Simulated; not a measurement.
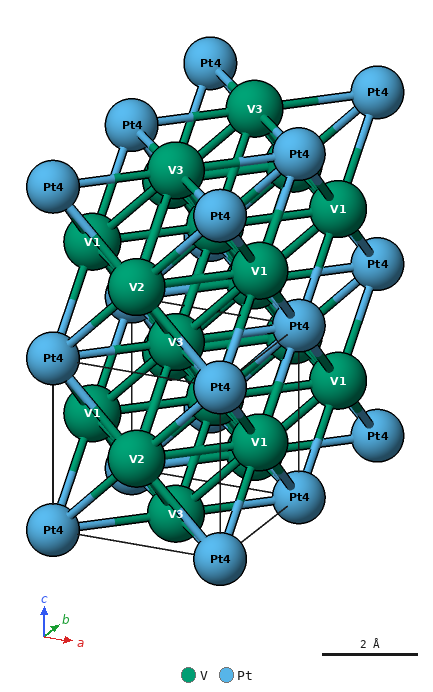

This is a crystal of V3Pt (set up in Pm-3m) in its unrelaxed database cell. A ball-and-stick model of the cell of the calculation, repeated 1 × 2 × 2 with one cell outlined, seen from a free direction.

Method: DFT PBEsol, scalar-relativistic, plane waves, PAW. Settings: plane-wave cutoff 420 eV; k-point mesh 12 × 12 × 12; occupations gaussian; smearing width 0.1 eV; no spin polarisation.

Change: All lengths are scaled by +0.8 % (volume +2.4 %), the atoms keeping their fractional coordinates. No relaxation follows.

What does the calculation give for the changed structure?

Some distances before and after: V–V 2.770 → 2.792 Å, Pt–V 2.770 → 2.792 Å. The space group stays Pm-3m (No. 221). It costs 47.0 meV per atom. Pressure: −19.2 GPa before, −22.3 GPa after. All forces vanish by symmetry. Both are metals.

Of two timed runs behind this (PBEsol single point; inputs of 4 atoms), the shorter took 8.7 s of wall time and the longer 11 s, on one thread of Arm Neoverse V2 (where recorded). Some hosts were shared, so the times are rough. The program was a development build.
